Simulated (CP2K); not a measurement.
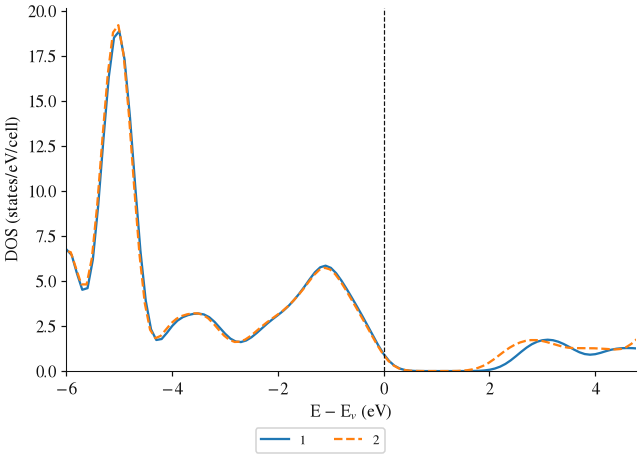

Total densities of states of HgBr, space group I4/mmm, 4 atoms in the primitive cell (a = 4.660 Å, c = 11.120 Å (tetragonal axes)), by two methods on the same cell. The DOS curves are built from the levels of the k mesh with Gaussians 0.55 eV wide, which also blur the band edges; ripples of that width can come from the mesh. Each is counted from its own valence-band top.

Question: Which curve is which? The methods: PBEsol, r2SCAN.

Answer: 1 is r2SCAN; 2 is PBEsol. r2SCAN gives a gap of 2.16 eV and PBEsol gives a gap of 1.77 eV.

Settings. r2SCAN: POTENTIAL_UZH Hg GTH-SCAN-q12, Br GTH-SCAN-q7; TZVP-MOLOPT-SCAN-GTH basis, no spin polarisation, no spin-orbit coupling, 8×8×8 k mesh, Fermi-Dirac smearing of 0.05 eV (CP2K 2026.2). PBEsol: POTENTIAL_UZH Hg GTH-PBE-q12, Br GTH-PBE-q7; TZVP-MOLOPT-PBE-GTH basis, no spin polarisation, no spin-orbit coupling, 8×8×8 k mesh, Fermi-Dirac smearing of 0.1 eV (CP2K).

Gaps are the smallest over all k points computed. The basis of atomic orbitals isn't converged, which shifts gaps and empty levels. Spin-orbit coupling is left out, which matters for Hg and Br. LDA, GGA and most meta-GGA functionals understate gaps. PBEsol: the potentials were made for another functional. PBEsol: the mesh misses the band edges, which the band path finds closer together.

Wall time of the runs with 4 atoms in the input: PBEsol band structure, 30 s; r2SCAN band structure, 45 s. They ran on 4 MPI ranks of Arm Neoverse V2. Launch command: `OMP_NUM_THREADS=1 mpirun -n 4 cp2k.psmp -i hgbr_bands.inp -o hgbr_bands.out`. The times give a sense of scale, and aren't a controlled comparison. The hosts were shared, so the times are rough.
